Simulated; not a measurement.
Consider TaO2.

```
Ta O
1.0
     5.00715    0.00000    0.00000
     0.00000    5.00715    0.00000
     0.00000    0.00000    2.87610
Ta O
2 4
Direct
  0.00000 0.00000 0.50000
  0.50000 0.50000 0.00000
  0.71472 0.28528 0.50000
  0.28528 0.71472 0.50000
  0.21472 0.21472 0.00000
  0.78528 0.78528 0.00000
```

Space group P4₂/mnm; a structure from a database of computed crystals, not necessarily the ambient phase; computed pressure about −8 GPa in this cell.

All numbers below come from DFT PBEsol, scalar-relativistic, plane waves, PAW.

Predict the valence pseudo-density and electron localisation function between the atoms.

Ta–O (2.02 Å): the density is about 0.81 e/Å³ at the midpoint; the ELF peaks at about 0.85 in the valence shell of O, 0.6 Å from its nucleus, and drops to about 0.20 between the two atoms (no localised pair shows between them).
Ta–Ta (2.88 Å): the density is about 0.32 e/Å³ at the midpoint; the ELF is about 0.35 at the midpoint.
Ta–O (2.09 Å): ρ is about 0.67 e/Å³ halfway; the ELF peaks at about 0.80 in the valence shell of O, 0.6 Å from its nucleus, and drops to about 0.15 between the two atoms; no localised pair shows between them.

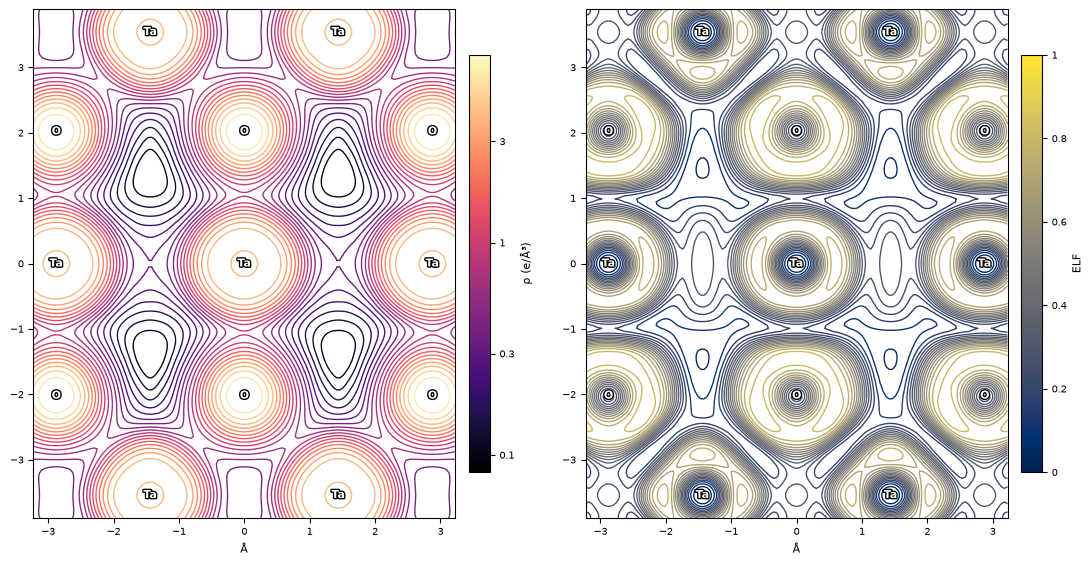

Computed valence pseudo-density and electron localisation function on the (110) plane of the conventional cell, in this order. 

The density is the valence pseudo-density of a PAW calculation; it isn't the true density close to the nuclei.

The PBEsol single point behind this (6 atoms in its input) took 77 s (wall time) on one thread of Intel Xeon at 2.5 GHz (Skylake/Cascade Lake), with a peak memory of 0.67 GiB. Launch command: `dft run input.yaml --threads 1 --pin off --max-ram 2560MiB --backend cpu --events-out ev --progress --plain --runs-dir out`. The host was shared with other jobs. The program was a development build.
